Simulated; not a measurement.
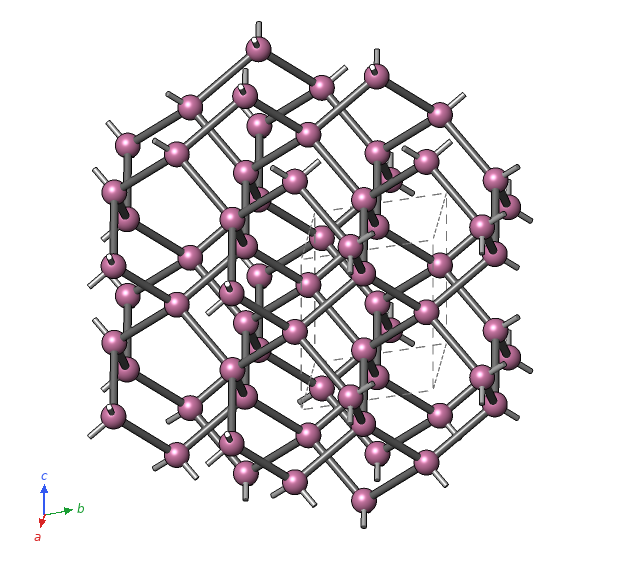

The picture shows a finite piece of the underlying net of a crystal structure, nodes on the atoms' positions. Nodes are coloured by topological kind. Short stubs are edges that leave the cut-out.

> Classify the net: periodicity, connectivity, name.

A uninodal 4-connected, three-periodic net. It is the qtz net, known from quartz.

> Give point symbol and coordination sequence.

6^4.8^2, sequence 4, 12, 30, 52.

The net was derived as follows. The compound is SiO₂ (space group P3_221, No. 154), taken as coordinates from a relaxation with the program, DFT, PBE, plane waves, PAW. Bonds are taken as O–Si below 1.8 Å. Simplification: prune 0- and 1-connected atoms, fold 2-connected ones into links. Si is a 4-connected node. O becomes part of the edges.

Run time: the PBE relaxation behind this (9 atoms in its input) needed 14 s of wall time on 4 threads of Intel Xeon Platinum 8488C (Sapphire Rapids), with a peak memory of 0.44 GiB. The host was shared, so the time is rough. The program was a development build.
